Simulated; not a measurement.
**Geometry relaxation of AlRu**

AlRu (2 atoms in the cell), computed with DFT PBEsol, scalar-relativistic, plane waves, PAW, no spin polarisation.

The structure derives from a Materials Project entry. Figures and captions count atoms from 1; the log counts them from 0 in places.

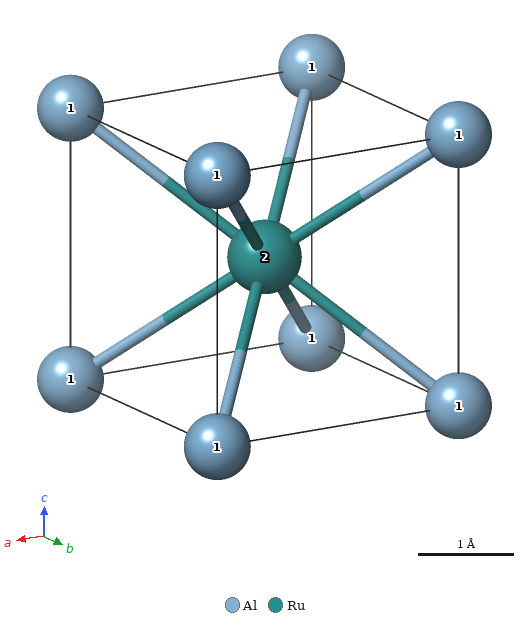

The input geometry (ball-and-stick view of the cell of the calculation, seen at an oblique angle; atoms are numbered from 1 in the order of the input). An atom can appear more than once, as a periodic image. Near neighbours in the periodic cell (some may lie outside the picture): Al has 8 Ru at 2.58 Å; Ru has 8 Al at 2.58 Å.

## Input file
```yaml
crystal:
  lattice:
    - [2.98249544, 0.0, 0.0]
    - [0.0, 2.98249544, 0.0]
    - [0.0, 0.0, 2.98249544]
  atoms:
    - { symbol: Al, position: [0.0, 0.0, 0.0] }
    - { symbol: Ru, position: [0.5, 0.5, 0.5] }
basis:
  ecutwfc: 420
kpoints:
  mp_grid: { grid: [14, 14, 14] }
hamiltonian:
  xc: pbesol
scf:
  occupations: { method: gaussian, width: 0.1 }
output:
  forces: true
  stress: true
  eigenvalues: true
  write_density: true
  write_potential: true
  elf: true
  volumetric_format: npy
relax:
  adjacent_minimum: "off"
  f_tol: 0.005
  max_steps: 80
  cell: { stress_tol: 0.05 }
```

Hardware: 4 threads of AMD EPYC (Zen 3), 16 GiB of memory available, shared host.

Launched with:
```bash
dft run input.yaml --threads 4 --pin off --max-ram 10240MiB --backend cpu --events-out ev --progress --plain --runs-dir out
```

## Output
```
Engine: dft, x86_64-unknown-linux-gnu
Pseudopotentials: kind: paw
Pseudopotential: Al, paw, valence charge 3, recommended cutoff 420 eV (normal), Al.paw
Pseudopotential: Ru, paw, valence charge 16, recommended cutoff 420 eV (normal), Ru.paw
Functional definition: PBEsol
  exchange = pbesol_x
  correlation = pbesol_c
Crystal: 2 atoms, lattice volume = 26.530 Å³
Basis set: ecut = 420 eV, 485 PW (Γ), exchange–correlation on 40×40×40 points (8 copies of the dense FFT grid, shifted against one another)
Bands: 14, of which v1, the nominal top of the filled ones, is band 10 counted from 1 (9 counted from 0)
Symmetry: 48 space group operations
Space group: Pm-3m (ITA 221), of the structure as read, at distance tolerance 3.0e-5 Å
k-points: 120 of 2744
Non-local potential: Al, projectors of the file, l = 0: 2, l = 1: 2, l = 2: 1
Non-local potential: Ru, projectors of the file, l = 0: 3, l = 1: 2, l = 2: 2, l = 3: 1
PAW form: soft (Blöchl's): semilocal exchange-correlation on the pseudo side does not see the compensation charge
PAW frozen core: Al, regenerated for the run's functional, and the local potential with it (the file was generated under x = pbe(κ = 0.804, μ = 0.2195149727645171), c = pbe(β = 0.06672455060314922))
PAW frozen core: Ru, regenerated for the run's functional, and the local potential with it (the file was generated under x = pbe(κ = 0.804, μ = 0.2195149727645171), c = pbe(β = 0.06672455060314922))
PAW one-centre angular grid: Al, 110 points (default); XC on 64 Gauss nodes
PAW one-centre angular grid: Ru, 590 points (default); XC on 64 Gauss nodes
Initial density: superposition of atomic densities (neutral atoms: chi_scale 0, normalization atom), corrected by the library's trained network
Initial wavefunctions: pseudopotential atomic-orbital guess
Functional: x = pbesol(κ = 0.804, μ = 0.12345679012345678), c = pbesol(β = 0.046)
SCF iter   1: F=—  HF=-6342.310118 eV  |F-HF|=—  |Δ(HF+E_count)|=         —  Δρ=9.18e-3  dr2=2.45e-2  ethr=1.77e-3  ⟨swp⟩=5.0  Hψ=8941  notcnv=0
preconditioner: auto → none  [metal: Δε(μ)=0.023 eV  Ē_g=8.946 eV  σ=0.100 eV  W_gap=0.13  n_scr=6 (ndim 8)  ℏωp=23.9 eV  f_vac=0.000  D(μ)=1.82/eV (n_scr^D=18)  sad-step TF]
SCF iter   2: F=—  HF=-6342.306534 eV  |F-HF|=—  |Δ(HF+E_count)|=   3.58e-3  Δρ=5.15e-3  dr2=8.72e-3  ethr=1.29e-4  ⟨swp⟩=1.1  Hψ=2651  notcnv=0
SCF iter   3: F=—  HF=-6342.304618 eV  |F-HF|=—  |Δ(HF+E_count)|=   1.92e-3  Δρ=5.64e-4  dr2=7.95e-5  ethr=4.59e-5  ⟨swp⟩=2.4  Hψ=2430  notcnv=0
SCF iter   4: F=—  HF=-6342.304527 eV  |F-HF|=—  |Δ(HF+E_count)|=   9.14e-5  Δρ=1.30e-4  dr2=3.70e-6  ethr=4.18e-7  ⟨swp⟩=2.0  Hψ=2411  notcnv=0
iter 5 did not close the SCF: its close was put off for the readings that it lacked (scf_convergence_deferred on its scf_iter line)
SCF iter   5: F=-6342.304527 eV  HF=-6342.304527 eV  |F-HF|=9.53e-9  |Δ(HF+E_count)|=   4.26e-7  Δρ=1.14e-5  dr2=1.97e-8  ethr=1.95e-8  ⟨swp⟩=2.5  Hψ=2586  notcnv=0
SCF iter   6: F=-6342.304527 eV  HF=-6342.304527 eV  |F-HF|=9.64e-11  |Δ(HF+E_count)|=   1.99e-9  Δρ=1.11e-6  dr2=1.62e-10  ethr=1.04e-10  ⟨swp⟩=5.1  Hψ=8747  notcnv=0
SCF 1 converged in 6 iterations: F = -6342.304527 eV  dr2 = 1.62e-10
  greatest PAW one-centre occupation: 0.999 electrons in one spin orbital (limit 2), on the Ru atom at site 1 (counted from 0), in its partial waves of l = 0
relax step   1: F+E_penalty+E_count = -6342.30452656 eV  Δ(F+E_penalty+E_count) = +0.000e0 eV  max|allowed force component| = 1.783e-28 eV/Å  Δτ_max = 0.0000 Å  P = -1.351 GPa  Ω = 26.530 Å³  (6 SCF iters, dr2 threshold 1.00e-7 eV, accepted)
Crystal: 2 atoms, lattice volume = 26.327 Å³
Initial density: handed on by an earlier stage of this run
Initial wavefunctions: those handed on with the density
iter 1 solved again at ethr=1.82e-6 eV; its pass at ethr=3.10e-3 eV (dr2=3.45e-4 eV) is discarded
SCF iter   1: F=—  HF=-6342.305405 eV  |F-HF|=—  |Δ(HF+E_count)|=         —  Δρ=9.52e-4  dr2=3.32e-4  ethr=1.82e-6  ⟨swp⟩=2.0  Hψ=9560  notcnv=0
preconditioner: auto → none  [metal: Δε(μ)=0.024 eV  Ē_g=9.027 eV  σ=0.100 eV  W_gap=0.13  n_scr=6 (ndim 8)  ℏωp=24.0 eV  f_vac=0.000  D(μ)=1.85/eV (n_scr^D=18)]
SCF iter   2: F=—  HF=-6342.305336 eV  |F-HF|=—  |Δ(HF+E_count)|=   6.93e-5  Δρ=3.26e-4  dr2=3.34e-5  ethr=1.75e-6  ⟨swp⟩=1.4  Hψ=1853  notcnv=0
SCF iter   3: F=—  HF=-6342.305253 eV  |F-HF|=—  |Δ(HF+E_count)|=   8.32e-5  Δρ=5.30e-5  dr2=7.53e-7  ethr=1.76e-7  ⟨swp⟩=1.9  Hψ=2038  notcnv=0
iter 4 did not close the SCF: its close was put off for the readings that it lacked (scf_convergence_deferred on its scf_iter line)
SCF iter   4: F=-6342.305253 eV  HF=-6342.305253 eV  |F-HF|=1.45e-9  |Δ(HF+E_count)|=   1.64e-7  Δρ=6.68e-6  dr2=2.42e-9  ethr=3.96e-9  ⟨swp⟩=2.3  Hψ=2286  notcnv=0
iter 5 did not close the SCF: its close was put off for the readings that it lacked (scf_convergence_deferred on its scf_iter line)
SCF iter   5: F=-6342.305253 eV  HF=-6342.305253 eV  |F-HF|=2.36e-11  |Δ(HF+E_count)|=   1.89e-9  Δρ=7.63e-7  dr2=3.70e-11  ethr=1.27e-11  ⟨swp⟩=2.1  Hψ=2377  notcnv=0
SCF iter   6: F=-6342.305253 eV  HF=-6342.305253 eV  |F-HF|=1.82e-12  |Δ(HF+E_count)|=  7.28e-12  Δρ=2.12e-7  dr2=2.15e-12  ethr=1.00e-12  ⟨swp⟩=4.0  Hψ=7125  notcnv=0
SCF 2 converged in 6 iterations: F = -6342.305253 eV  dr2 = 2.15e-12
relax step   2: F+E_penalty+E_count = -6342.30525251 eV  Δ(F+E_penalty+E_count) = -7.260e-4 eV  max|allowed force component| = 2.505e-29 eV/Å  Δτ_max = 0.0000 Å  P = +0.320 GPa  Ω = 26.327 Å³  energy of the carried Pulay correction = +6.459e-5 eV  (6 SCF iters, dr2 threshold 2.00e-7 eV, accepted)
Crystal: 2 atoms, lattice volume = 26.366 Å³
iter 1 solved again at ethr=6.20e-8 eV; its pass at ethr=3.10e-3 eV (dr2=1.18e-5 eV) is discarded
SCF iter   1: F=—  HF=-6342.305356 eV  |F-HF|=—  |Δ(HF+E_count)|=         —  Δρ=1.79e-4  dr2=1.18e-5  ethr=6.20e-8  ⟨swp⟩=2.1  Hψ=9301  notcnv=0
preconditioner: auto → none  [metal: Δε(μ)=0.019 eV  Ē_g=9.018 eV  σ=0.100 eV  W_gap=0.11  n_scr=6 (ndim 8)  ℏωp=24.0 eV  f_vac=0.000  D(μ)=1.86/eV (n_scr^D=18)]
SCF iter   2: F=—  HF=-6342.305279 eV  |F-HF|=—  |Δ(HF+E_count)|=   7.71e-5  Δρ=6.35e-5  dr2=1.28e-6  ethr=6.19e-8  ⟨swp⟩=1.5  Hψ=1923  notcnv=0
iter 3 did not close the SCF: its close was put off for the readings that it lacked (scf_convergence_deferred on its scf_iter line)
SCF iter   3: F=-6342.305278 eV  HF=-6342.305278 eV  |F-HF|=2.19e-8  |Δ(HF+E_count)|=   3.58e-7  Δρ=9.87e-6  dr2=2.75e-8  ethr=6.71e-9  ⟨swp⟩=1.8  Hψ=2021  notcnv=0
iter 4 did not close the SCF: its close was put off for the readings that it lacked (scf_convergence_deferred on its scf_iter line)
SCF iter   4: F=-6342.305278 eV  HF=-6342.305278 eV  |F-HF|=4.91e-11  |Δ(HF+E_count)|=   5.77e-9  Δρ=1.30e-6  dr2=1.01e-10  ethr=1.45e-10  ⟨swp⟩=2.3  Hψ=2362  notcnv=0
iter 5 did not close the SCF: its close was put off for the readings that it lacked (scf_convergence_deferred on its scf_iter line)
SCF iter   5: F=-6342.305278 eV  HF=-6342.305278 eV  |F-HF|=5.46e-12  |Δ(HF+E_count)|=  6.00e-11  Δρ=1.93e-7  dr2=5.84e-12  ethr=1.00e-12  ⟨swp⟩=1.8  Hψ=2108  notcnv=0
SCF iter   6: F=-6342.305278 eV  HF=-6342.305278 eV  |F-HF|=1.82e-12  |Δ(HF+E_count)|=  1.82e-12  Δρ=4.93e-8  dr2=9.72e-14  ethr=1.00e-12  ⟨swp⟩=3.6  Hψ=6272  notcnv=0
SCF 3 converged in 6 iterations: F = -6342.305278 eV  dr2 = 9.72e-14
relax step   3: F+E_penalty+E_count = -6342.30527842 eV  Δ(F+E_penalty+E_count) = -2.590e-5 eV  max|allowed force component| = 4.298e-30 eV/Å  Δτ_max = 0.0000 Å  P = -0.003 GPa  Ω = 26.366 Å³  energy of the carried Pulay correction = +5.225e-5 eV  (6 SCF iters, dr2 threshold 2.00e-7 eV, accepted)
Initial wavefunctions: pseudopotential atomic-orbital guess (no wavefunctions were taken with the density)
iter 1 solved again at ethr=8.54e-9 eV; its pass at ethr=3.10e-3 eV (dr2=1.62e-6 eV) is discarded
SCF iter   1: F=—  HF=-6342.305301 eV  |F-HF|=—  |Δ(HF+E_count)|=         —  Δρ=1.10e-5  dr2=5.23e-9  ethr=8.54e-9  ⟨swp⟩=3.0  Hψ=13411  notcnv=0
preconditioner: auto → none  [metal: Δε(μ)=0.020 eV  Ē_g=9.017 eV  σ=0.100 eV  W_gap=0.11  n_scr=6 (ndim 8)  ℏωp=24.0 eV  f_vac=0.000  D(μ)=1.86/eV (n_scr^D=18)]
SCF iter   2: F=—  HF=-6342.305226 eV  |F-HF|=—  |Δ(HF+E_count)|=   7.48e-5  Δρ=4.48e-6  dr2=1.21e-9  ethr=2.75e-11  ⟨swp⟩=2.0  Hψ=2813  notcnv=0
SCF iter   3: F=—  HF=-6342.305226 eV  |F-HF|=—  |Δ(HF+E_count)|=  2.63e-10  Δρ=1.79e-6  dr2=1.18e-10  ethr=6.36e-12  ⟨swp⟩=2.0  Hψ=2795  notcnv=0
SCF iter   4: F=—  HF=-6342.305226 eV  |F-HF|=—  |Δ(HF+E_count)|=  9.82e-11  Δρ=6.39e-7  dr2=2.70e-11  ethr=1.00e-12  ⟨swp⟩=1.0  Hψ=1680  notcnv=0
iter 5 did not close the SCF: its close was put off for the readings that it lacked (scf_convergence_deferred on its scf_iter line)
SCF iter   5: F=-6342.305226 eV  HF=-6342.305226 eV  |F-HF|=9.09e-13  |Δ(HF+E_count)|=  5.46e-12  Δρ=1.18e-7  dr2=5.51e-13  ethr=1.00e-12  ⟨swp⟩=1.0  Hψ=1680  notcnv=0
iter 6 did not close the SCF: its close was put off for the readings that it lacked (scf_convergence_deferred on its scf_iter line)
SCF iter   6: F=-6342.305226 eV  HF=-6342.305226 eV  |F-HF|=1.82e-12  |Δ(HF+E_count)|=  9.09e-13  Δρ=1.61e-8  dr2=2.26e-14  ethr=1.00e-12  ⟨swp⟩=1.0  Hψ=1680  notcnv=0
iter 7 did not close the SCF: its close was put off for the readings that it lacked (scf_convergence_deferred on its scf_iter line)
SCF iter   7: F=-6342.305226 eV  HF=-6342.305226 eV  |F-HF|=9.09e-13  |Δ(HF+E_count)|=    0.00e0  Δρ=6.34e-9  dr2=1.01e-14  ethr=1.00e-12  ⟨swp⟩=1.0  Hψ=1680  notcnv=0
iter 8 did not close the SCF: its close was put off for the readings that it lacked (scf_convergence_deferred on its scf_iter line)
SCF iter   8: F=-6342.305226 eV  HF=-6342.305226 eV  |F-HF|=1.82e-12  |Δ(HF+E_count)|=  1.82e-12  Δρ=2.61e-9  dr2=1.51e-15  ethr=1.00e-12  ⟨swp⟩=1.0  Hψ=1680  notcnv=0
SCF iter   9: F=-6342.305226 eV  HF=-6342.305226 eV  |F-HF|=2.73e-12  |Δ(HF+E_count)|=  3.64e-12  Δρ=9.64e-10  dr2=1.79e-16  ethr=1.00e-12  ⟨swp⟩=2.0  Hψ=4563  notcnv=0
SCF 4 converged in 9 iterations: F = -6342.305226 eV  dr2 = 1.79e-16
relax step   4: F+E_penalty+E_count = -6342.30522647 eV  Δ(F+E_penalty+E_count) = +5.194e-5 eV  max|allowed force component| = 1.308e-29 eV/Å  Δτ_max = 0.0000 Å  P = -0.004 GPa  Ω = 26.366 Å³  stress off target by 4.27e-3 GPa  SCF on the basis re-selected at this cell (its energy is not comparable with the rows above)  (9 SCF iters)
```

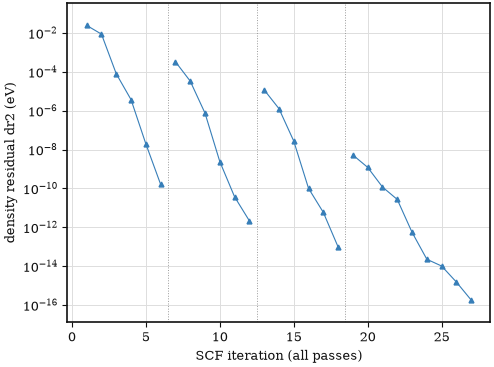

Convergence of the self-consistent field: density residual dr2 against the SCF iteration. The dotted lines part the SCF passes of the relaxation: geometry steps, rejected trials and re-solves on a re-selected basis. The passes take 6, 6, 6 and 9 iterations.

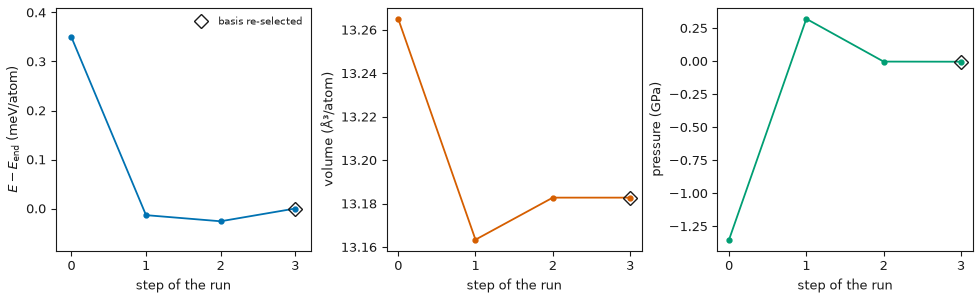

Progress of the relaxation, step by step (the first geometry is step 0 here and step 1 in the log). The atoms keep their places relative to the cell (all moves are under 0.005 Å). The energy falls by 0.4 meV per atom in 2 geometry steps. All forces vanish by symmetry, so only the cell relaxes. Pressure: −1.35 GPa at the start and 0.00 GPa at the end. A last SCF at the same geometry on a re-selected plane-wave basis shifts the energy by +0.0 meV per atom.

```
basis re-selected at this cell: Δ(F+E_penalty+E_count) = +5.194e-5 eV, ΔP = -0.001 GPa vs the last step (what re-selecting the basis moved, of the pressure what is left beyond the Pulay correction that the steps carried, after the strain that the cell walked since its last selection, with what the two solves' SCF thresholds leave and, on support functions, any second-order correction that the steps lacked; it is no measure of the basis error at this ecutwfc). This SCF's stress stands 4.27e-3 GPa from its target on what of the cell is left free (relax.cell.stress_tol is 5.00e-2 GPa) and its largest allowed force component is 1.31e-29 eV/Å (relax.f_tol is 5.00e-3 eV/Å): within both
SCF converged after 9 iterations
Free energy (F): -6342.305226 eV
Harris-Foulkes:  -6342.305226 eV  (|F-HF|=2.73e-12)
Internal energy: -6342.295938 eV  (E = F + TS)
E sigma→0 (E₀):  -6342.300582 eV
Entropy (-TS):   -0.009289 eV (-4.644 meV/atom)
Fermi energy:    16.289866 eV
--- Per-component energies (eV) ---
  E_band       = -116.610192
  E_kinetic    = 543.852695
  E_local      = -1784.350459  (includes V_loc(G=0)·N_el)
  E_nonlocal   = 356.646528
  E_hartree    = 632.797641
  E_xc         = -231.025672
  E_vxc        = -270.633116  (∫ρ·V_xc dr)
  E_paw        = -3855.420262  (= ΣΔE_a)
  E_vpaw       = -227.720929  (= ΣTr[D̂ρ^β])
  E_aug_tail   = -0.000192  (compensation charges beyond the density's cutoff)
  E_ewald      = -2005.068651
  E_core_change = 0.272435  (= ΣΔE_core)
  E_smearing   = -0.009289  (= −TS)
  E_closure    = 0.000000  (closes the sum)
  Σ components = -6342.305226   (vs F -6342.305226, Δ=0.00e0)
--- Forces (eV/Å), atoms counted from 1 ---
  atom   1  Al    -0.00000000     0.00000000     0.00000000
  atom   2  Ru    -0.00000000     0.00000000    -0.00000000
  max |Σ_I F_I| component: 2.64e-29 eV/Å
--- Stress (GPa, compression-positive) ---
       -0.004271      -0.000000      -0.000000
       -0.000000      -0.004271      -0.000000
       -0.000000      -0.000000      -0.004271
  P = ⅓ Tr σ = -0.0043 GPa (-0.043 kbar)
--- Band table (eV; the first three rows and the last of 120) ---
  k-point 0: bands = ["-55.4357", "-25.4057", "-25.4057", "-25.4057", "6.5299", "12.6177", "12.6177", "16.4866", "16.4866", "16.4866", "22.4311", "22.4311", "22.4311", "27.3375"]
  k-point 1: bands = ["-55.4349", "-25.4169", "-25.4047", "-25.4047", "6.6292", "12.6529", "12.6542", "16.3597", "16.3597", "16.4991", "21.9476", "22.6318", "22.6318", "27.1059"]
  k-point 2: bands = ["-55.4325", "-25.4482", "-25.4021", "-25.4021", "6.9224", "12.7356", "12.7540", "16.0366", "16.0366", "16.5344", "20.9217", "23.1767", "23.1767", "26.5048"]
  k-point 119: bands = ["-55.3858", "-25.5764", "-25.5764", "-25.5764", "11.5755", "11.5755", "11.5755", "17.9570", "17.9570", "18.9819", "20.4276", "20.4276", "20.4276", "25.0049"]
--- Relaxed structure (3 steps of the walk, 3 accepted, 1 SCFs on fresh bases) ---
  F+E_penalty+E_count = -6342.30522647 eV   max|allowed force component| = 1.308e-29 eV/Å   (the final SCF, on the basis selected at the relaxed cell)
  cell:  # Å, volume = 26.3655 Å³
    - [2.976314454185306, -3.209883240645393e-35, 0.0]
    - [-3.209883240645393e-35, 2.976314454185306, -2.4074124304840445e-35]
    - [-6.419766481290786e-35, -2.4074124304840445e-35, 2.976314454185306]
  atoms:
    - { symbol: Al, position: [-8.609926298886591e-35, 1.0762407873599978e-35, -5.381203936793871e-36] }
    - { symbol: Ru, position: [0.5, 0.5, 0.5] }
```

## Trajectory as extended XYZ (Å, eV, eV/Å), 4 frames, from step=1 to step=4
```
2
Lattice="2.9825 0.0000 0.0000 0.0000 2.9825 0.0000 0.0000 0.0000 2.9825" Properties=species:S:1:pos:R:3:forces:R:3 step=1 energy=-6342.30453 pressure_GPa=-1.35
Al    0.0000    0.0000    0.0000    0.0000   0.0000   0.0000
Ru    1.4912    1.4912    1.4912    0.0000   0.0000   0.0000
2
Lattice="2.9749 0.0000 0.0000 0.0000 2.9749 0.0000 0.0000 0.0000 2.9749" Properties=species:S:1:pos:R:3:forces:R:3 step=2 energy=-6342.30525 pressure_GPa=0.32
Al    0.0000    0.0000    0.0000    0.0000   0.0000   0.0000
Ru    1.4874    1.4874    1.4874    0.0000   0.0000   0.0000
2
Lattice="2.9763 0.0000 0.0000 0.0000 2.9763 0.0000 0.0000 0.0000 2.9763" Properties=species:S:1:pos:R:3:forces:R:3 step=3 energy=-6342.30528 pressure_GPa=-0.00
Al    0.0000    0.0000    0.0000    0.0000   0.0000   0.0000
Ru    1.4882    1.4882    1.4882    0.0000   0.0000   0.0000
2
Lattice="2.9763 0.0000 0.0000 0.0000 2.9763 0.0000 0.0000 0.0000 2.9763" Properties=species:S:1:pos:R:3:forces:R:3 step=4 energy=-6342.30523 pressure_GPa=-0.00
Al    0.0000    0.0000    0.0000    0.0000   0.0000   0.0000
Ru    1.4882    1.4882    1.4882    0.0000   0.0000   0.0000
```

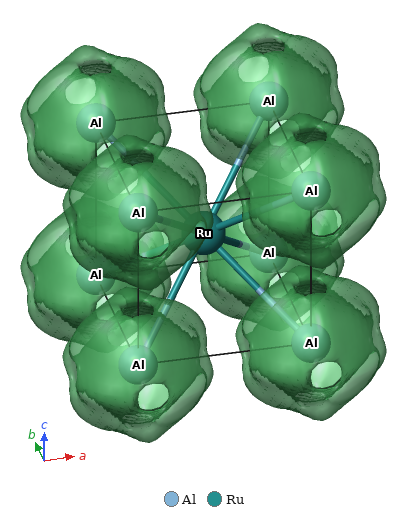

Isosurface of the electron localisation function at 0.45 (green), seen at an oblique angle. Only the valence region is drawn (cores and ρ < 0.01 e/Å³ removed). Sticks mark near contacts. The outline is the cell set on symmetry axes. Values along some short contacts: Al–Ru (2.58 Å): the ELF is about 0.40 at the midpoint; no shared electron pair. In a PAW calculation such maps are meaningful between the atoms, not at the nuclei.

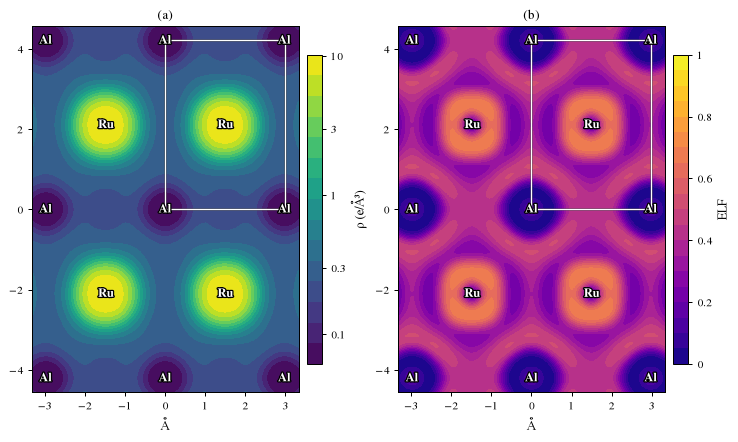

(a) valence electron density; (b) ELF on the (110) plane of the conventional cell. Atoms in the plane: Al and Ru. Al–Ru (2.58 Å): ρ is about 0.37 e/Å³ halfway; the ELF is about 0.40 at the midpoint (no shared electron pair). Away from the nuclei the density in this plane falls to 0.21 e/Å³ at its lowest. The strong features right at Ru lie inside the PAW spheres (semicore, d or f shells) and say nothing about bonding.

## Summary

```csv
quantity,value
outcome,converged
space group (tolerance 0.01 Å),Pm-3m (221)
electrons treated,19
free energy,−6342.3052 eV
Fermi energy,16.290 eV
gap on the k-point mesh,none (metallic)
pressure,0.00 GPa
final volume,26.37 Å³
largest force (length of the vector) at the end,under 0.001 eV/Å
final cell,"a = 2.976 Å, b = 2.976 Å, c = 2.976 Å, α = 90.00°, β = 90.00°, γ = 90.00°"
wall time,3.2 s (CPU time 10 s)
peak memory,0.41 GiB
```
